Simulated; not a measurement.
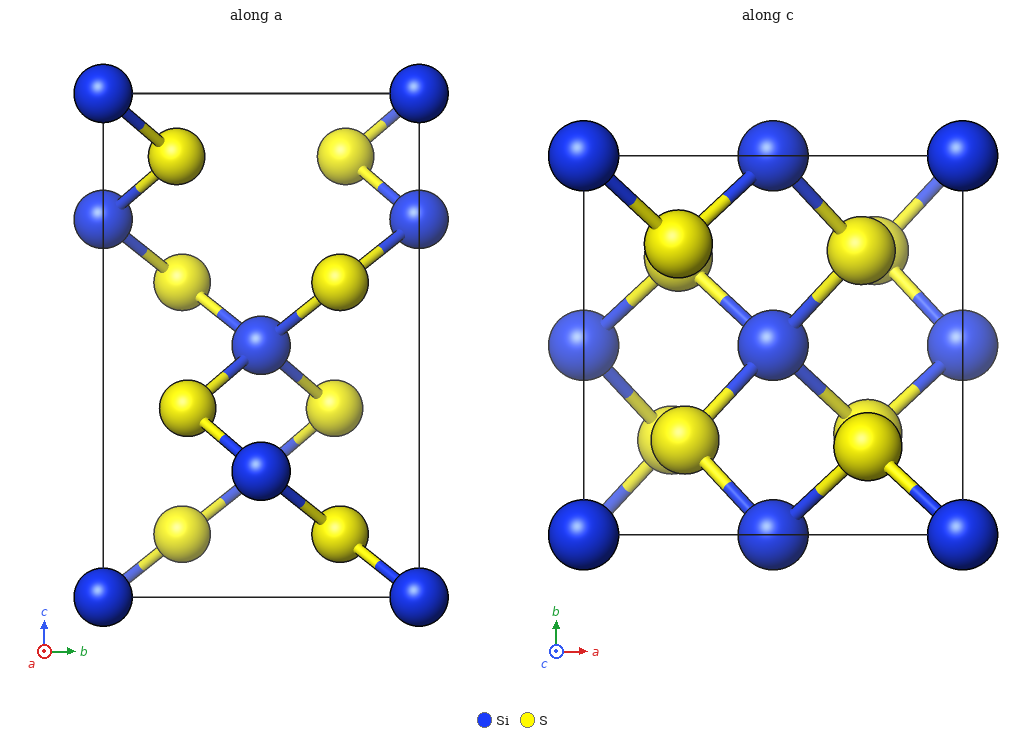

This ball-and-stick model is shown along the a axis and along the c axis. The edges of the conventional unit cell are marked.

SiS₂, space group I-42d (No. 122), a = 5.38 Å, b = 5.38 Å, c = 8.59 Å, α = 90.00°, β = 90.00°, γ = 90.00°.

Level of theory and settings: DFT LDA, scalar-relativistic, plane waves, PAW, a kinetic-energy cutoff of 420 eV, a 6×6×4 k-point mesh, Gaussian smearing of 0.02 eV, no spin polarisation.

Predict the gap.

A semiconductor at this level, with a gap of 2.63 eV.

How far is the cell from zero pressure?

The computed pressure is 0.0 GPa, close to zero.

Provenance: a structure listed in the Materials Project, with elements exchanged, so it need not be a known form of the compound. Earlier steps of the study, as a rule a relaxation of our own, may have changed the cell and positions, so they can lie some per cent off the listed ones. It was the input of a calculation with the program.

Timing: the run behind this (12 atoms in its input, 3 SCF iterations) needed 44 s (wall time) on 2 threads of virtual AMD Turin (Zen 5), with a peak memory of 0.59 GiB. The host was shared with other jobs. The program was a development build.
